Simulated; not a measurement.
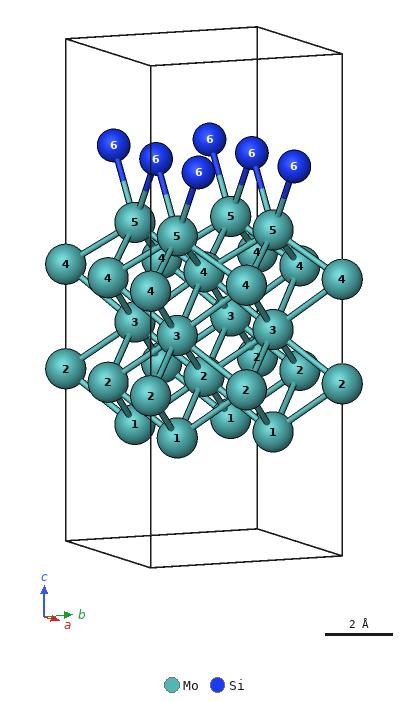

*The input geometry (ball-and-stick view of the 2 × 2 repeat of the cell, with the vacuum cut short, seen slightly off an axis; atoms are numbered from 1 in the order of the input). An atom can appear more than once, as a periodic image.*

**Geometry relaxation, with input and output: Mo5Si (part 1 of 2)**

System: Mo5Si (slab, 6 atoms in the cell).
Method: DFT PBE, scalar-relativistic, plane waves, PAW, no spin polarisation.

The structure derives from an entry of the Crystallography Open Database. The input holds or restrains some coordinates. Figures and captions count atoms from 1; the log counts them from 0 in places.

Input
```yaml
crystal:
  lattice:
    - [3.1604413623, 0.0, 0.0]
    - [0.0, 3.1604413623, 0.0]
    - [0.0, 0.0, 25.3208827246]
  atoms:
    - { symbol: Mo, position: [0.5, 0.5, 0.3356912984] }
    - { symbol: Mo, position: [0.0, 0.0, 0.3980991023] }
    - { symbol: Mo, position: [0.5, 0.5, 0.458891202] }
    - { symbol: Mo, position: [0.0, 0.0, 0.52385314] }
    - { symbol: Mo, position: [0.5, 0.5, 0.5786861018] }
    - { symbol: Si, position: [0.0, 0.5, 0.6632013228] }
basis:
  ecutwfc: 420
kpoints:
  mp_grid: { grid: [9, 9, 1] }
hamiltonian:
  xc: pbe
scf:
  occupations: { method: gaussian, width: 0.1 }
output:
  forces: true
  eigenvalues: true
  write_density: true
  write_potential: true
  elf: true
  volumetric_format: npy
relax:
  adjacent_minimum: "off"
  f_tol: 0.03
  max_steps: 70
  constraints: [{ sites: [0, 1] }]
efield:
  axis: 3
  dipole_correction: true
```

Hardware: 1 thread of Arm Neoverse V2, 128 GiB of memory available, shared host.

Command:
```bash
dft run input.yaml --threads 1 --pin off --max-ram 2560MiB --backend cpu --events-out ev --progress --plain --runs-dir out
```

Output
```
Engine: dft, aarch64-unknown-linux-gnu
Pseudopotentials: kind: paw
Pseudopotential: Mo, paw, valence charge 14, recommended cutoff 420 eV (normal), Mo.paw
Pseudopotential: Si, paw, valence charge 4, recommended cutoff 420 eV (normal), Si.paw
Functional definition: PBE
  parameter kappa = 0.804
  parameter beta = 0.06672455060314922
  exchange = pbe_x(kappa = kappa, mu = beta*pi^2/3)
  correlation = pbe_c(beta = beta)
Crystal: 6 atoms, lattice volume = 252.915 Å³
Basis set: ecut = 420 eV, 4973 PW (Γ), exchange–correlation on 48×48×360 points (8 copies of the dense FFT grid, shifted against one another)
Bands: 45, of which v1, the nominal top of the filled ones, is band 37 counted from 1 (36 counted from 0)
Symmetry: 4 space group operations
Space group: Pmm2 (ITA 25), of the structure as read, at distance tolerance 6.3e-5 Å
k-points: 25 of 81
Non-local potential: Mo, projectors of the file, l = 0: 3, l = 1: 2, l = 2: 2, l = 3: 1
Non-local potential: Si, projectors of the file, l = 0: 2, l = 1: 2, l = 2: 2
PAW form: soft (Blöchl's): semilocal exchange-correlation on the pseudo side does not see the compensation charge
PAW one-centre angular grid: Mo, 590 points (default); XC on 64 Gauss nodes
PAW one-centre angular grid: Si, 110 points (default); XC on 64 Gauss nodes
Initial density: superposition of atomic densities (neutral atoms: chi_scale 0, normalization atom), corrected by the library's trained network
Initial wavefunctions: pseudopotential atomic-orbital guess
Functional: x = pbe(κ = 0.804, μ = 0.2195149727645171), c = pbe(β = 0.06672455060314922)
SCF iter   1: F=—  HF=-25411.827245 eV  |F-HF|=—  |Δ(HF+E_count)|=         —  Δρ=9.80e-3  dr2=5.27e0  ethr=1.77e-3  p=-0.033 e·Å  D=-2.36e-2 V/Å  ΔV_dip=0.60 eV  dr2_dipole=2.52e0  V_vac-E_F(+/−)=4.70/4.10 eV  ⟨swp⟩=8.7  Hψ=5485  notcnv=0
efield: sawtooth ramp at fractional position 0.9494 (placed from the atoms, in the widest stretch of the axis that holds none; the zero of the levels goes with the place), width 0.1000; the density the first Hamiltonian is built on has a dipole p = -0.033 e·Å; the dipole correction subtracts the counter field D = -2.36e-2 V/Å, which shifts the + side's vacuum level by +0.60 eV against the − side's; the planar-averaged density in the ramp window peaks in size at 1.5e-5 e/Å³
preconditioner: auto → LDOS  [metal: Δε(μ)=0.008 eV  Ē_g=3.940 eV  σ=0.100 eV  W_gap=0.05  n_scr=52 (ndim 8)  ℏωp=13.6 eV  f_vac=0.529  D(μ)=6.40/eV (n_scr^D=44)  β→1.0]
SCF iter   2: F=—  HF=-25411.739646 eV  |F-HF|=—  |Δ(HF+E_count)|=   8.76e-2  Δρ=5.98e-3  dr2=1.17e0  ethr=1.77e-3  p=-0.077 e·Å  D=-5.54e-2 V/Å  ΔV_dip=1.40 eV  dr2_dipole=5.82e-1  V_vac-E_F(+/−)=5.35/3.95 eV  ⟨swp⟩=2.0  Hψ=1440  notcnv=0  defer=32
SCF iter   3: F=—  HF=-25411.708640 eV  |F-HF|=—  |Δ(HF+E_count)|=   3.10e-2  Δρ=1.34e-3  dr2=8.39e-2  ethr=1.57e-3  p=-0.062 e·Å  D=-4.45e-2 V/Å  ΔV_dip=1.13 eV  dr2_dipole=3.96e-2  V_vac-E_F(+/−)=5.12/3.99 eV  ⟨swp⟩=1.4  Hψ=1106  notcnv=0  defer=35
SCF iter   4: F=—  HF=-25411.708944 eV  |F-HF|=—  |Δ(HF+E_count)|=   3.04e-4  Δρ=5.13e-4  dr2=1.76e-3  ethr=1.13e-4  p=-0.064 e·Å  D=-4.59e-2 V/Å  ΔV_dip=1.16 eV  dr2_dipole=3.99e-5  V_vac-E_F(+/−)=5.14/3.97 eV  ⟨swp⟩=1.4  Hψ=1309  notcnv=0  defer=33
SCF iter   5: F=—  HF=-25411.708782 eV  |F-HF|=—  |Δ(HF+E_count)|=   1.61e-4  Δρ=1.50e-4  dr2=6.16e-4  ethr=2.38e-6  p=-0.065 e·Å  D=-4.63e-2 V/Å  ΔV_dip=1.17 eV  dr2_dipole=3.44e-4  V_vac-E_F(+/−)=5.15/3.97 eV  ⟨swp⟩=2.1  Hψ=1530  notcnv=0  defer=30
SCF iter   6: F=—  HF=-25411.708798 eV  |F-HF|=—  |Δ(HF+E_count)|=   1.56e-5  Δρ=9.26e-5  dr2=5.59e-5  ethr=8.32e-7  p=-0.065 e·Å  D=-4.62e-2 V/Å  ΔV_dip=1.17 eV  dr2_dipole=6.71e-6  V_vac-E_F(+/−)=5.15/3.97 eV  ⟨swp⟩=1.4  Hψ=1142  notcnv=0  defer=30
SCF iter   7: F=-25411.708797 eV  HF=-25411.708797 eV  |F-HF|=2.29e-7  |Δ(HF+E_count)|=   7.23e-7  Δρ=1.89e-5  dr2=2.62e-6  ethr=3.04e-8  p=-0.065 e·Å  D=-4.62e-2 V/Å  ΔV_dip=1.17 eV  dr2_dipole=1.94e-9  V_vac-E_F(+/−)=5.15/3.98 eV  ⟨swp⟩=22.7  Hψ=11736  notcnv=0
SCF 1 converged in 7 iterations: F = -25411.708797 eV  dr2 = 2.62e-6
  Residual-converged pass: ⟨swp⟩=1.1  Hψ=1229  notcnv=0  max |occ|·‖R‖ = 7.1e-9 eV (tolerance 1.0e-8 eV)  dr2=2.62e-6  dr2_onsite=8.73e-9  max |Δocc| = 3.6e-10
  greatest PAW one-centre occupation: 0.998 electrons in one spin orbital (limit 2), on the Mo atom at site 0 (counted from 0), in its partial waves of l = 0
relax step   1: F+E_penalty+E_count = -25411.70879691 eV  Δ(F+E_penalty+E_count) = +0.000e0 eV  max|allowed force component| = 1.473e0 eV/Å  Δτ_max = 0.0000 Å  (7 SCF iters, dr2 threshold 2.25e-5 eV, accepted)
Initial density: handed on by an earlier stage of this run
Initial wavefunctions: those handed on with the density
iter 1 solved again at ethr=9.17e-4 eV; its pass at ethr=3.10e-3 eV (dr2=6.78e-1 eV) is discarded
SCF iter   1: F=—  HF=-25411.833585 eV  |F-HF|=—  |Δ(HF+E_count)|=         —  Δρ=9.02e-3  dr2=6.19e-1  ethr=9.17e-4  p=-0.065 e·Å  D=-4.62e-2 V/Å  ΔV_dip=1.17 eV  dr2_dipole=4.17e-4  V_vac-E_F(+/−)=5.15/3.98 eV  ⟨swp⟩=1.6  Hψ=3967  notcnv=0  defer=38
efield: sawtooth ramp at fractional position 0.9494 (handed on by an earlier solve), width 0.1000; the density the first Hamiltonian is built on has a dipole p = -0.065 e·Å; the dipole correction subtracts the counter field D = -4.62e-2 V/Å, which shifts the + side's vacuum level by +1.17 eV against the − side's; the planar-averaged density in the ramp window peaks in size at 2.7e-6 e/Å³
preconditioner: auto → LDOS  [metal: Δε(μ)=0.008 eV  Ē_g=3.871 eV  σ=0.100 eV  W_gap=0.05  n_scr=52 (ndim 8)  ℏωp=13.6 eV  f_vac=0.529  D(μ)=7.98/eV (n_scr^D=62)  β→1.0]
SCF iter   2: F=—  HF=-25411.805722 eV  |F-HF|=—  |Δ(HF+E_count)|=   2.79e-2  Δρ=6.53e-3  dr2=2.48e-1  ethr=8.36e-4  p=-0.059 e·Å  D=-4.20e-2 V/Å  ΔV_dip=1.06 eV  dr2_dipole=1.38e-6  V_vac-E_F(+/−)=5.06/3.99 eV  ⟨swp⟩=2.7  Hψ=1749  notcnv=0  defer=38
SCF iter   3: F=—  HF=-25411.785159 eV  |F-HF|=—  |Δ(HF+E_count)|=   2.06e-2  Δρ=2.00e-3  dr2=3.59e-2  ethr=3.35e-4  p=-0.060 e·Å  D=-4.26e-2 V/Å  ΔV_dip=1.08 eV  dr2_dipole=2.07e-4  V_vac-E_F(+/−)=5.08/4.00 eV  ⟨swp⟩=2.1  Hψ=1680  notcnv=0  defer=40
SCF iter   4: F=—  HF=-25411.782900 eV  |F-HF|=—  |Δ(HF+E_count)|=   2.26e-3  Δρ=4.24e-4  dr2=1.59e-3  ethr=4.85e-5  p=-0.058 e·Å  D=-4.18e-2 V/Å  ΔV_dip=1.06 eV  dr2_dipole=2.04e-5  V_vac-E_F(+/−)=5.06/4.00 eV  ⟨swp⟩=2.0  Hψ=1468  notcnv=0  defer=42
SCF iter   5: F=—  HF=-25411.782679 eV  |F-HF|=—  |Δ(HF+E_count)|=   2.20e-4  Δρ=1.85e-4  dr2=2.70e-4  ethr=2.14e-6  p=-0.058 e·Å  D=-4.12e-2 V/Å  ΔV_dip=1.04 eV  dr2_dipole=4.00e-6  V_vac-E_F(+/−)=5.05/4.00 eV  ⟨swp⟩=2.2  Hψ=1513  notcnv=0  defer=42
SCF iter   6: F=-25411.782662 eV  HF=-25411.782679 eV  |F-HF|=1.70e-5  |Δ(HF+E_count)|=   3.35e-8  Δρ=6.66e-5  dr2=2.60e-5  ethr=1.35e-7  p=-0.057 e·Å  D=-4.08e-2 V/Å  ΔV_dip=1.03 eV  dr2_dipole=1.85e-7  V_vac-E_F(+/−)=5.04/4.00 eV  ⟨swp⟩=22.1  Hψ=12258  notcnv=0
SCF 2 converged in 6 iterations: F = -25411.782662 eV  dr2 = 2.60e-5
relax step   2: F+E_penalty+E_count = -25411.78266240 eV  Δ(F+E_penalty+E_count) = -7.387e-2 eV  max|allowed force component| = 5.304e-1 eV/Å  Δτ_max = 0.1707 Å  (6 SCF iters, dr2 threshold 1.00e-4 eV, accepted)
iter 1 solved again at ethr=3.27e-4 eV; its pass at ethr=3.10e-3 eV (dr2=2.42e-1 eV) is discarded
SCF iter   1: F=—  HF=-25411.825940 eV  |F-HF|=—  |Δ(HF+E_count)|=         —  Δρ=5.91e-3  dr2=2.37e-1  ethr=3.27e-4  p=-0.057 e·Å  D=-4.08e-2 V/Å  ΔV_dip=1.03 eV  dr2_dipole=6.46e-3  V_vac-E_F(+/−)=5.05/4.02 eV  ⟨swp⟩=2.0  Hψ=3860  notcnv=0  defer=37
efield: sawtooth ramp at fractional position 0.9494 (handed on by an earlier solve), width 0.1000; the density the first Hamiltonian is built on has a dipole p = -0.057 e·Å; the dipole correction subtracts the counter field D = -4.08e-2 V/Å, which shifts the + side's vacuum level by +1.03 eV against the − side's; the planar-averaged density in the ramp window peaks in size at 2.6e-6 e/Å³
preconditioner: auto → LDOS  [metal: Δε(μ)=0.006 eV  Ē_g=3.911 eV  σ=0.100 eV  W_gap=0.04  n_scr=52 (ndim 8)  ℏωp=13.6 eV  f_vac=0.534  D(μ)=7.53/eV (n_scr^D=54)  β→1.0]
SCF iter   2: F=—  HF=-25411.809994 eV  |F-HF|=—  |Δ(HF+E_count)|=   1.59e-2  Δρ=2.88e-3  dr2=3.36e-2  ethr=3.20e-4  p=-0.056 e·Å  D=-4.00e-2 V/Å  ΔV_dip=1.01 eV  dr2_dipole=2.41e-3  V_vac-E_F(+/−)=5.02/4.01 eV  ⟨swp⟩=2.0  Hψ=1764  notcnv=0  defer=37
SCF iter   3: F=—  HF=-25411.805456 eV  |F-HF|=—  |Δ(HF+E_count)|=   4.54e-3  Δρ=1.30e-3  dr2=1.13e-2  ethr=4.54e-5  p=-0.056 e·Å  D=-4.01e-2 V/Å  ΔV_dip=1.01 eV  dr2_dipole=8.35e-4  V_vac-E_F(+/−)=5.02/4.01 eV  ⟨swp⟩=2.9  Hψ=1905  notcnv=0  defer=37
SCF iter   4: F=—  HF=-25411.804382 eV  |F-HF|=—  |Δ(HF+E_count)|=   1.07e-3  Δρ=2.68e-4  dr2=1.00e-3  ethr=1.53e-5  p=-0.056 e·Å  D=-4.00e-2 V/Å  ΔV_dip=1.01 eV  dr2_dipole=2.09e-4  V_vac-E_F(+/−)=5.02/4.00 eV  ⟨swp⟩=2.0  Hψ=1473  notcnv=0  defer=37
SCF iter   5: F=—  HF=-25411.804337 eV  |F-HF|=—  |Δ(HF+E_count)|=   4.52e-5  Δρ=1.58e-4  dr2=2.25e-4  ethr=1.36e-6  p=-0.056 e·Å  D=-4.00e-2 V/Å  ΔV_dip=1.01 eV  dr2_dipole=1.60e-5  V_vac-E_F(+/−)=5.01/4.00 eV  ⟨swp⟩=2.2  Hψ=1582  notcnv=0  defer=37
SCF iter   6: F=-25411.804322 eV  HF=-25411.804328 eV  |F-HF|=5.49e-6  |Δ(HF+E_count)|=   8.91e-6  Δρ=2.98e-5  dr2=6.33e-6  ethr=2.38e-8  p=-0.056 e·Å  D=-4.00e-2 V/Å  ΔV_dip=1.01 eV  dr2_dipole=1.49e-6  V_vac-E_F(+/−)=5.01/4.00 eV  ⟨swp⟩=21.0  Hψ=12009  notcnv=0
SCF 3 converged in 6 iterations: F = -25411.804322 eV  dr2 = 6.33e-6
relax step   3: F+E_penalty+E_count = -25411.80432218 eV  Δ(F+E_penalty+E_count) = -2.166e-2 eV  max|allowed force component| = 1.439e-1 eV/Å  Δτ_max = 0.1251 Å  (6 SCF iters, dr2 threshold 1.76e-5 eV, accepted)
SCF iter   1: F=—  HF=-25411.810254 eV  |F-HF|=—  |Δ(HF+E_count)|=         —  Δρ=2.05e-3  dr2=3.21e-2  ethr=3.80e-4  p=-0.056 e·Å  D=-4.00e-2 V/Å  ΔV_dip=1.01 eV  dr2_dipole=4.99e-3  V_vac-E_F(+/−)=5.00/3.99 eV  ⟨swp⟩=2.2  Hψ=2119  notcnv=0  defer=36
efield: sawtooth ramp at fractional position 0.9494 (handed on by an earlier solve), width 0.1000; the density the first Hamiltonian is built on has a dipole p = -0.056 e·Å; the dipole correction subtracts the counter field D = -4.00e-2 V/Å, which shifts the + side's vacuum level by +1.01 eV against the − side's; the planar-averaged density in the ramp window peaks in size at 2.2e-6 e/Å³
preconditioner: auto → LDOS  [metal: Δε(μ)=0.009 eV  Ē_g=3.899 eV  σ=0.100 eV  W_gap=0.05  n_scr=52 (ndim 8)  ℏωp=13.6 eV  f_vac=0.532  D(μ)=7.73/eV (n_scr^D=62)  β→1.0]
SCF iter   2: F=—  HF=-25411.808364 eV  |F-HF|=—  |Δ(HF+E_count)|=   1.89e-3  Δρ=7.80e-4  dr2=4.86e-3  ethr=4.34e-5  p=-0.057 e·Å  D=-4.10e-2 V/Å  ΔV_dip=1.04 eV  dr2_dipole=1.04e-3  V_vac-E_F(+/−)=5.03/3.99 eV  ⟨swp⟩=2.2  Hψ=1692  notcnv=0  defer=36
SCF iter   3: F=—  HF=-25411.808200 eV  |F-HF|=—  |Δ(HF+E_count)|=   1.64e-4  Δρ=6.21e-4  dr2=1.95e-3  ethr=6.56e-6  p=-0.057 e·Å  D=-4.10e-2 V/Å  ΔV_dip=1.04 eV  dr2_dipole=2.08e-4  V_vac-E_F(+/−)=5.03/3.99 eV  ⟨swp⟩=2.4  Hψ=1958  notcnv=0  defer=36
SCF iter   4: F=—  HF=-25411.807728 eV  |F-HF|=—  |Δ(HF+E_count)|=   4.72e-4  Δρ=6.34e-5  dr2=4.67e-5  ethr=2.64e-6  p=-0.057 e·Å  D=-4.10e-2 V/Å  ΔV_dip=1.04 eV  dr2_dipole=3.29e-7  V_vac-E_F(+/−)=5.03/3.99 eV  ⟨swp⟩=2.8  Hψ=1883  notcnv=0  defer=36
SCF iter   5: F=—  HF=-25411.807824 eV  |F-HF|=—  |Δ(HF+E_count)|=   9.61e-5  Δρ=2.41e-5  dr2=3.24e-6  ethr=6.31e-8  p=-0.057 e·Å  D=-4.10e-2 V/Å  ΔV_dip=1.04 eV  dr2_dipole=2.99e-7  V_vac-E_F(+/−)=5.03/3.99 eV  ⟨swp⟩=2.6  Hψ=1740  notcnv=0  defer=36
SCF iter   6: F=-25411.807825 eV  HF=-25411.807826 eV  |F-HF|=7.46e-7  |Δ(HF+E_count)|=   1.54e-6  Δρ=6.59e-6  dr2=7.29e-7  ethr=2.06e-9  p=-0.057 e·Å  D=-4.10e-2 V/Å  ΔV_dip=1.04 eV  dr2_dipole=2.06e-7  V_vac-E_F(+/−)=5.03/3.99 eV  ⟨swp⟩=19.6  Hψ=10705  notcnv=0
SCF 4 converged in 6 iterations: F = -25411.807825 eV  dr2 = 7.29e-7
relax step   4: F+E_penalty+E_count = -25411.80782501 eV  Δ(F+E_penalty+E_count) = -3.503e-3 eV  max|allowed force component| = 2.566e-2 eV/Å  Δτ_max = 0.0445 Å  (6 SCF iters, dr2 threshold 1.53e-6 eV, accepted)
iter 1 solved again at ethr=9.72e-10 eV; its pass at ethr=3.10e-3 eV (dr2=7.19e-7 eV) is discarded
SCF iter   1: F=—  HF=-25411.807823 eV  |F-HF|=—  |Δ(HF+E_count)|=         —  Δρ=6.60e-6  dr2=7.18e-7  ethr=9.72e-10  p=-0.057 e·Å  D=-4.10e-2 V/Å  ΔV_dip=1.04 eV  dr2_dipole=1.96e-7  V_vac-E_F(+/−)=5.03/3.99 eV  ⟨swp⟩=1.0  Hψ=2850  notcnv=0
efield: sawtooth ramp at fractional position 0.9494 (handed on by an earlier solve), width 0.1000; the density the first Hamiltonian is built on has a dipole p = -0.057 e·Å; the dipole correction subtracts the counter field D = -4.10e-2 V/Å, which shifts the + side's vacuum level by +1.04 eV against the − side's; the planar-averaged density in the ramp window peaks in size at 1.8e-6 e/Å³
preconditioner: auto → LDOS  [metal: Δε(μ)=0.009 eV  Ē_g=3.897 eV  σ=0.100 eV  W_gap=0.05  n_scr=52 (ndim 8)  ℏωp=13.6 eV  f_vac=0.532  D(μ)=7.68/eV (n_scr^D=54)  β→1.0]
SCF iter   2: F=—  HF=-25411.807826 eV  |F-HF|=—  |Δ(HF+E_count)|=   2.97e-6  Δρ=4.88e-6  dr2=1.30e-7  ethr=9.70e-10  p=-0.057 e·Å  D=-4.10e-2 V/Å  ΔV_dip=1.04 eV  dr2_dipole=1.60e-8  V_vac-E_F(+/−)=5.03/3.99 eV  ⟨swp⟩=2.0  Hψ=1535  notcnv=0
SCF iter   3: F=-25411.807826 eV  HF=-25411.807826 eV  |F-HF|=3.85e-8  |Δ(HF+E_count)|=   3.66e-9  Δρ=2.72e-6  dr2=5.38e-8  ethr=1.35e-10  p=-0.057 e·Å  D=-4.10e-2 V/Å  ΔV_dip=1.04 eV  dr2_dipole=3.62e-9  V_vac-E_F(+/−)=5.03/3.99 eV  ⟨swp⟩=11.5  Hψ=8474  notcnv=0
SCF 5 converged in 3 iterations: F = -25411.807826 eV  dr2 = 5.38e-8
relax step   5: F+E_penalty+E_count = -25411.80782582 eV  Δ(F+E_penalty+E_count) = -8.039e-7 eV  max|allowed force component| = 2.574e-2 eV/Å  Δτ_max = 0.0000 Å  (3 SCF iters, accepted)
```

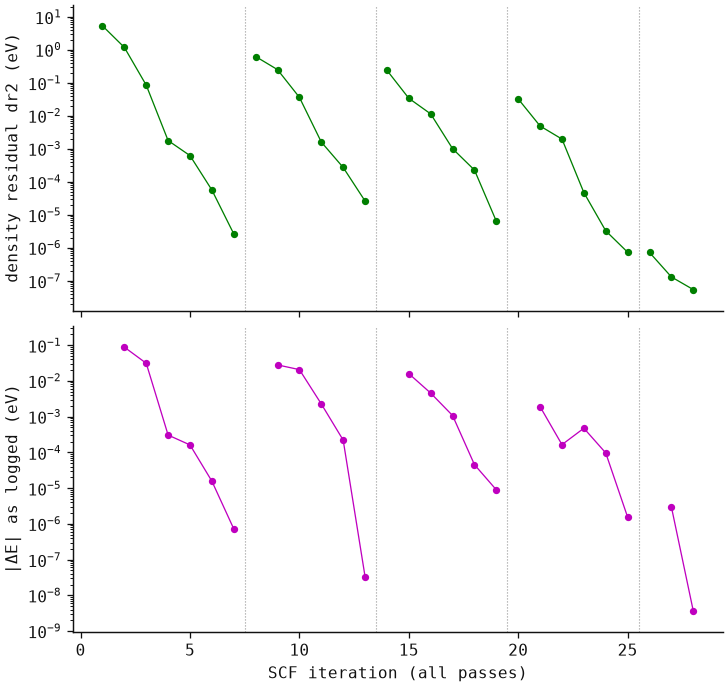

*Convergence of the self-consistent field: density residual dr2 and size of the energy change against the SCF iteration. The dotted lines part the SCF passes of the relaxation: geometry steps, rejected trials and re-solves on a re-selected basis.*

The 5 passes take 3 to 7 iterations each, 28 in all.

The PBE relaxation behind this (6 atoms in its input) took 2.7 min (wall time) on one thread of Arm Neoverse V2. The machine was shared, so the time is rough. The program was a development build.
